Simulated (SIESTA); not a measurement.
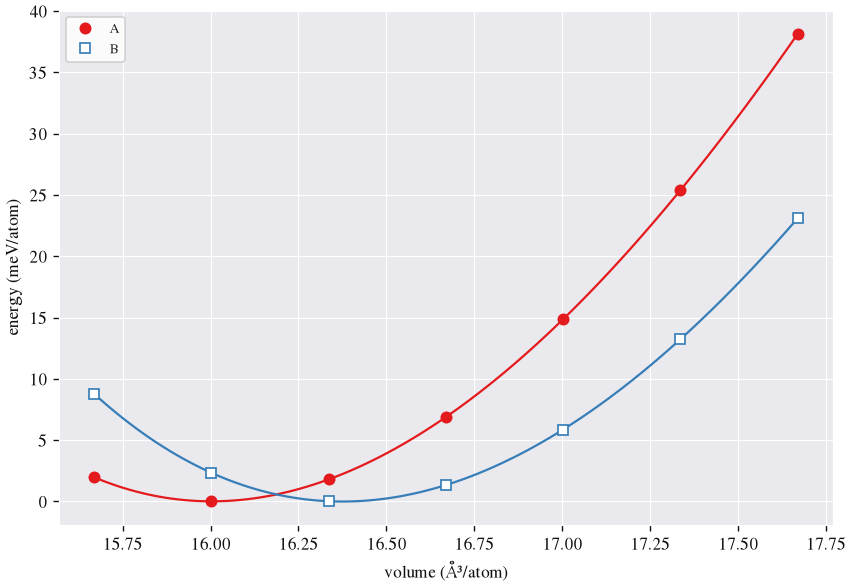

The figure compares two calculations of the energy against volume, each curve from its own zero. The first is for Al, space group P6_3/mmc (No. 194).

The cell holds 2 atoms.

Computed with SIESTA 5.4.2: DFT in numerical atomic orbitals with pseudopotentials, no spin polarisation; energies at scaled volumes of the given cell, shape and fractions fixed, counted from the fit's minimum, third-order Birch-Murnaghan fit. Level: PBEsol.

k mesh 11×11×6; occupations Fermi–Dirac; smearing width 0.05 eV; potentials PseudoDojo 0.4 standard, converted to PSML, two zetas on semicore shells; program settings basis DZP, mesh cutoff 500 Ry.

In the second, the level changes from PBEsol to LDA.

**Which of A and B is the second calculation, and what did the change do?**

A. The equilibrium volume falls from 16.38 to 16.00 Å³/atom (−2.3 %) and the bulk modulus rises from 84.5 to 86.4 GPa (+2.2 %).

For both, limits of the calculation: mulliken charges mean little with such far-reaching orbitals; the atomic fractions, and in a volume scan the shape, are frozen while scaling, which makes layered, chain and framework solids too stiff.

V0 and the bulk modulus come from third-order Birch–Murnaghan fits.

Wall-clock times with 2 atoms in the input: PBEsol single point (7 runs), 61 to 81 s each; LDA single point (6 runs), 60 to 81 s each; LDA equation of state, 7.8 min; PBEsol equation of state, 8 min. They ran on one thread of Arm Neoverse V1. Each time covers all that its run computed. The hosts were shared with other jobs.
